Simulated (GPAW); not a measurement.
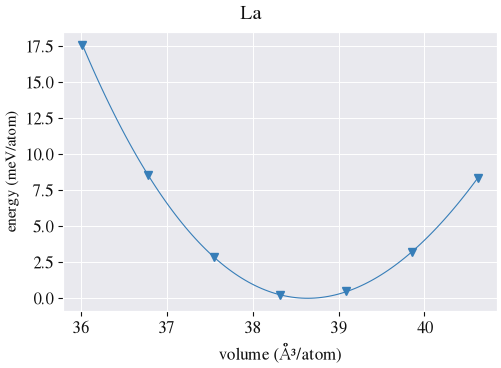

The plot gives the computed energy against volume for La, space group Im-3m (No. 229).

Starting cell:
```xyz
1
Lattice="-2.1238 2.1238 2.1238 2.1238 -2.1238 2.1238 2.1238 2.1238 -2.1238" Properties=species:S:1:pos:R:3 pbc="T T T"
La    0.0000    0.0000    0.0000
```

Method: PAW DFT in plane waves, on a grid or in atomic orbitals, no spin polarisation; energies at scaled volumes of the given cell, shape and fractions fixed, counted from the fit's minimum, third-order Birch-Murnaghan fit (GPAW 26.7.0). Level: PBE. Hubbard U: La f 5 eV.

```
         setting                                 value
          k mesh                                 7×7×7
     occupations                           Fermi–Dirac
  smearing width                               0.05 eV
      potentials  GPAW PAW data sets (gpaw data 1.2.1)
     wave cutoff                                800 eV
program settings                              basis pw
```

From this curve and the settings, what does the calculation give for the pressure at the same points?

The pressure falls from 2.26 GPa at volume 36.02 Å³/atom to −1.31 GPa at 40.62 Å³/atom, and changes sign near 38.65 Å³/atom.

| volume (Å³/atom) | pressure (GPa) |
| --- | --- |
| 36.02 | 2.26 |
| 36.79 | 1.52 |
| 37.55 | 0.85 |
| 38.32 | 0.24 |
| 39.09 | −0.32 |
| 39.85 | −0.83 |
| 40.62 | −1.31 |

Limits of the calculation: compensation charges of f shells cut short.

The PBE+U equation of state behind this took 80 s of wall time on one thread of Arm Neoverse V1. The host was shared with other jobs, which can slow a run.
